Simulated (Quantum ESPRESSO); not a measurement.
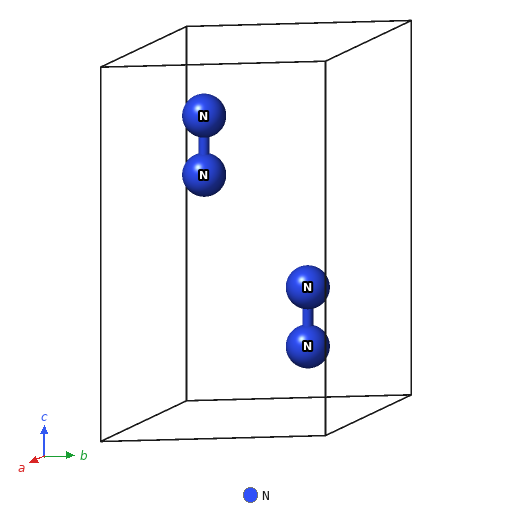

System: N, space group P6_3/mmc (No. 194). The picture shows the conventional cell.

Input of the run:
```
&CONTROL
  calculation = 'scf'
  prefix = 'pwscf'
  outdir = './tmp'
  pseudo_dir = './pseudo'
  tprnfor = .true.
  tstress = .true.
  disk_io = 'nowf'
/
&SYSTEM
  ibrav = 0
  nat = 4
  ntyp = 1
  ecutwfc = 60
  ecutrho = 480
  nbnd = 16
  occupations = 'smearing'
  smearing = 'fd'
  degauss = 0.00367493
/
&ELECTRONS
  conv_thr = 8d-10
  electron_maxstep = 120
  mixing_beta = 0.5
/
ATOMIC_SPECIES
N     14.0070 N.pbe-n-radius_5.UPF
CELL_PARAMETERS angstrom
   4.1672328106    0.0000000000    0.0000000000
  -2.0836164053    3.6089294775    0.0000000000
   0.0000000000    0.0000000000    7.0060035100
ATOMIC_POSITIONS crystal
N      0.6666666667    0.3333333333    0.6710699600
N      0.6666666667    0.3333333333    0.8289300400
N      0.3333333333    0.6666666667    0.1710699600
N      0.3333333333    0.6666666667    0.3289300400
K_POINTS automatic
7 7 4 0 0 0
```

Launched with:
```bash
OMP_NUM_THREADS=1 pw.x -in pw.in > pw.out
```

Method: plane-wave DFT, no spin polarisation; energies at scaled volumes of the given cell, shape and fractions fixed, counted from the fit's minimum, third-order Birch-Murnaghan fit (Quantum ESPRESSO 7.5). Level: PBE.

k mesh 7×7×4; occupations Fermi–Dirac; smearing width 0.05 eV; potentials SSSP 1.3 efficiency PBE; wave cutoff 816.3 eV; density cutoff 6531 eV.

What does the calculation give for the energy and pressure against volume? The volume takes the values 24.76, 25.29, 25.81, 26.34, 26.87, 27.39, 27.92 Å³/atom.

A third-order Birch–Murnaghan fit gives V0 = 26.40 Å³/atom, B0 = 61.9 GPa and B′ = 3.9. The energy is 21.88 meV/atom at volume 24.76 Å³/atom and 15.45 meV/atom at 27.92 Å³/atom; the lowest computed point is at volume 26.34 Å³/atom (0.03 meV/atom), and no other minimum shows. The pressure falls from 4.32 GPa at volume 24.76 Å³/atom to −3.27 GPa at 27.92 Å³/atom, and changes sign near 26.33 Å³/atom.

```tsv
volume (Å³/atom)	energy (meV/atom)	pressure (GPa)
24.76	21.88	4.32
25.29	9.74	2.72
25.81	2.61	1.28
26.34	0.03	-0.03
26.87	1.55	-1.22
27.39	6.81	-2.30
27.92	15.45	-3.27
```

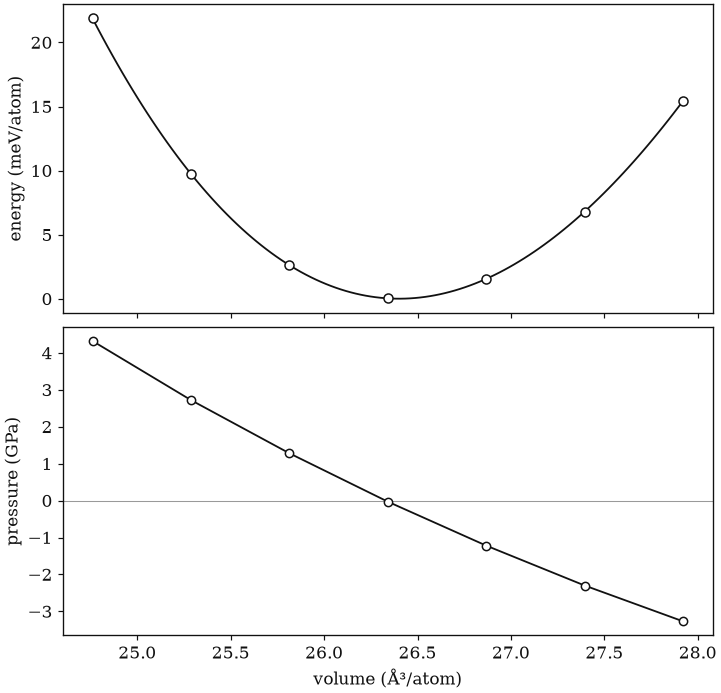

Limits of the calculation: the atomic fractions, and in a volume scan the shape, are frozen while scaling, which makes layered, chain and framework solids too stiff.

Timing: the PBE equation of state behind this (4 atoms in its input) took 7.4 min on one thread of Arm Neoverse N1. The host was shared, so the time is rough.
